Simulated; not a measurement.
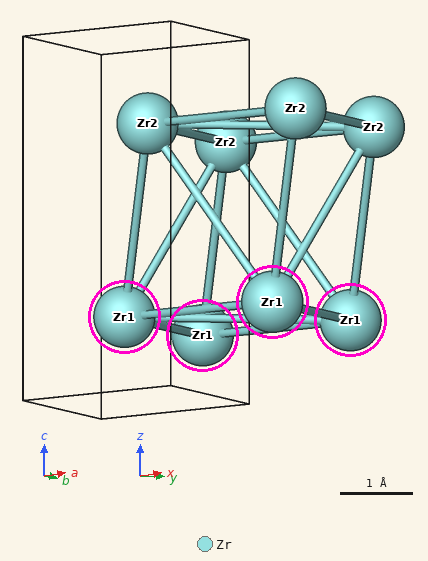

Energy scan for a crystal of Zr (P6_3/mmc), in which Zr1 (one in each cell of 2 atoms) is moved over the plane of the Cartesian directions [1 1 0] and z, all else fixed. The picture shows the reference cell. The ringed atoms are those of the scanned coordinate. The picture is a ball-and-stick view of the cell of the calculation, repeated 2 × 2 × 1 with one cell outlined, seen nearly along the normal of the scanned plane.

Method: DFT PBE, scalar-relativistic, plane waves, PAW. Settings: plane-wave cutoff 420 eV; k-point mesh 18 × 18 × 10; occupations gaussian; smearing width 0.15 eV; no spin polarisation. Energies (free energies at the smearing named) are counted from the cell as listed in its source, which wasn't relaxed.

The input:
```yaml
crystal:
  lattice:
    - [3.2319982225, 0.0, 0.0]
    - [-1.6159991112, 2.7989925657, 0.0]
    - [0.0, 0.0, 5.147]
  atoms:
    - { symbol: Zr, position: [0.3333333333, 0.6666666667, 0.25] }
    - { symbol: Zr, position: [0.6666666667, 0.3333333333, 0.75] }
basis:
  ecutwfc: 420
kpoints:
  mp_grid: { grid: [18, 18, 10] }
hamiltonian:
  xc: pbe
scf:
  occupations: { method: gaussian, width: 0.15 }
output:
  forces: true
  stress: true
  eigenvalues: true
```

Launched with:
```bash
dft run input.yaml --threads 1 --pin off --max-ram 2560MiB --backend cpu --events-out ev --progress --plain --runs-dir out
```

**Predict the energy profile on a grid with rows −0.60, −0.30, 0.00, 0.30, 0.60 and columns −0.60, −0.30, 0.00, 0.30, 0.60 (displacement along [1 1 0] (Å); displacement along z (Å)).**

Rows: displacement along [1 1 0] (Å); columns: displacement along z (Å); values in meV/cell.

|  | −0.60 | −0.30 | 0.00 | 0.30 | 0.60 |
| --- | --- | --- | --- | --- | --- |
| −0.60 | 1224 | 376 | 157 | 376 | 1224 |
| −0.30 | 1151 | 263 | 41 | 263 | 1151 |
| 0.00 | 1174 | 236 | 0 | 236 | 1174 |
| 0.30 | 1163 | 259 | 37 | 259 | 1163 |
| 0.60 | 1161 | 315 | 113 | 315 | 1161 |

In pairs of (displacement along [1 1 0] (Å); displacement along z (Å)): the lowest computed point lies at (0.00, 0.00) (0 meV/cell), the highest at (−0.60, −0.60), (−0.60, 0.60) (1224 meV/cell).  Over the ranges scanned the energy rises more along the second axis, the displacement along z.

As a map, interpolated between the computed points (dots):

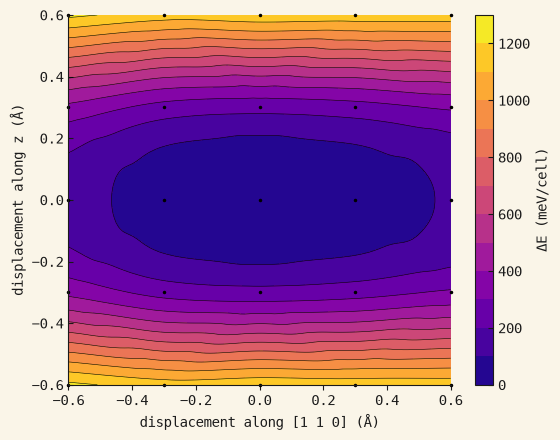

Cost: 15 of the runs behind this (PBE single point; inputs of 2 atoms) took 7.1 to 70 s of wall time each (median 49 s), on one thread of Arm Neoverse V1. The hosts were shared with other jobs. The program was a development build.
